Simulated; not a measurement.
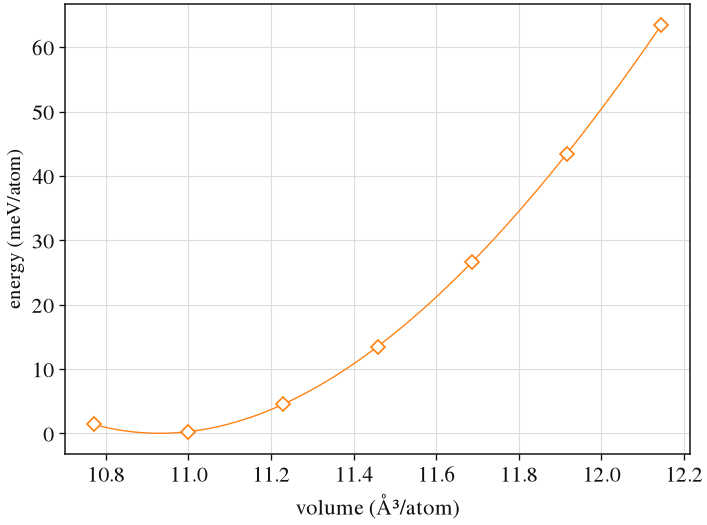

The figure shows the energy against volume for Cu, space group I4/mmm (No. 139).

Structure:
```yaml
crystal:
  lattice:
    - [-1.44279, 1.44279, 1.37608]
    - [1.44279, -1.44279, 1.37608]
    - [1.44279, 1.44279, -1.37608]
  atoms:
    - { symbol: Cu, position: [0.00000, 0.00000, 0.00000] }
```

How it was computed, with an electronic-structure code: all-electron LAPW DFT, no spin polarisation; energies at scaled volumes of the given cell, shape and fractions fixed, counted from the fit's minimum, third-order Birch-Murnaghan fit. Level: LDA.

| setting | value |
| --- | --- |
| k mesh | 13×13×13 |
| occupations | Fermi–Dirac |
| smearing width | 0.05 eV |
| potentials | all electron LAPW, scalar relativistic |
| program settings | basis error eV/atom 0.001 |

This calculation gives: equilibrium volume 10.93 Å³/atom and bulk modulus 186 GPa.

Now the level changes from LDA to PBEsol. How do these quantities change?

The equilibrium volume rises from 10.93 to 11.36 Å³/atom (+3.9 %) and the bulk modulus falls from 186 to 165 GPa (−11 %).

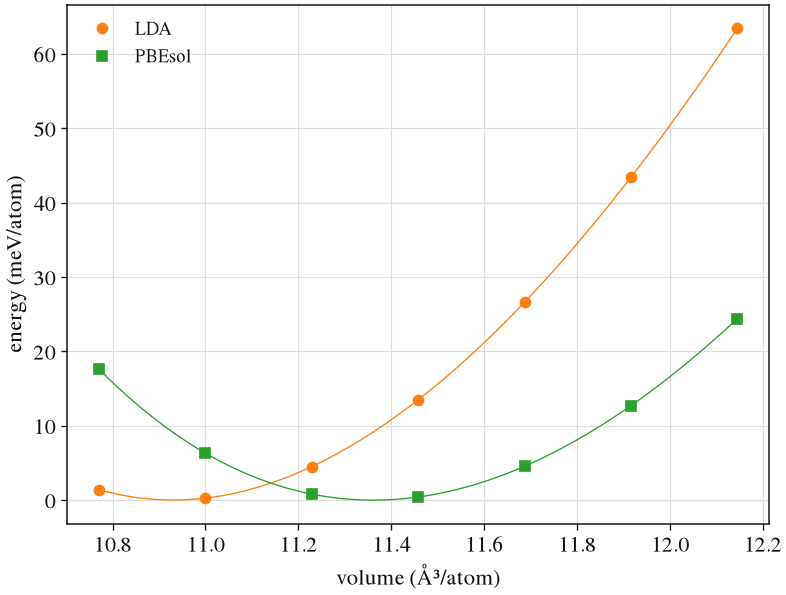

The two results together.

For both, limits of the calculation: the atomic fractions, and in a volume scan the shape, are frozen while scaling, which makes layered, chain and framework solids too stiff.

V0 and the bulk modulus come from third-order Birch–Murnaghan fits.

Wall-clock times: LDA equation of state, 83 s; PBEsol equation of state, 86 s. They ran on one thread of Arm Neoverse V1. Each time covers all that its run computed. The hosts were shared, so the times are rough. The program was a development build.
